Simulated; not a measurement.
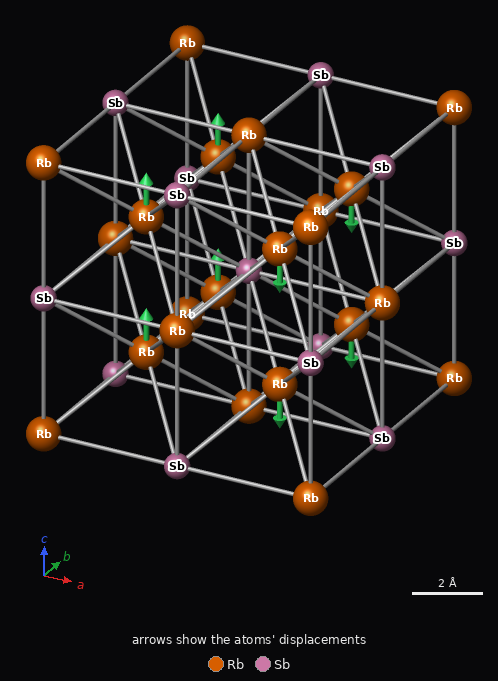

Normal modes of a crystal of Rb3Sb, space group Fm-3m (No. 225), at the zone centre of a doubled cell. The levels lie at 19i (×2), 40, 45 (×3), 56, 60 (×2), 60 (×2), 76 (×3), 78, 82 (×3), 85, 90 (×2) cm⁻¹. One mode is drawn. The green arrows give the relative displacements of the atoms. A ball-and-stick model of the conventional cell (2 times the calculation's cell), seen from a free direction. Lengths and directions refer to the drawn axes.

Method: DFT PBEsol, scalar-relativistic, plane waves, PAW. Settings: plane-wave cutoff 420 eV; k-point mesh 6 × 6 × 4; occupations gaussian; smearing width 0.05 eV; no spin polarisation.

Frequencies are those without the non-analytic (LO–TO) term.

### Which of these frequencies is the drawn mode's?

The level at 60 cm⁻¹. This is a doubly degenerate mode (one member of the set is drawn), level 6 of 11, counted from below (1 lower level is imaginary, so the structure is unstable) (the three translations aside). The Rb (4a) and Sb atoms stay at rest; atoms of one kind move against one another, with no net shift of their sublattice. It changes sign from one half of the doubled cell to the other: it belongs to the zone boundary, q = (0, 1/2, 1/2) in the reciprocal vectors of the undoubled cell.

Cost: the PBEsol phonon run behind this took 2.4 min (wall time) on 2 threads of Arm Neoverse V1, with a peak memory of 1.1 GiB. Command: `dft run input.yaml --threads 2 --pin off --max-ram 5120MiB --backend cpu --events-out ev --progress --plain --runs-dir out`. The host was shared, and the program was a development build.
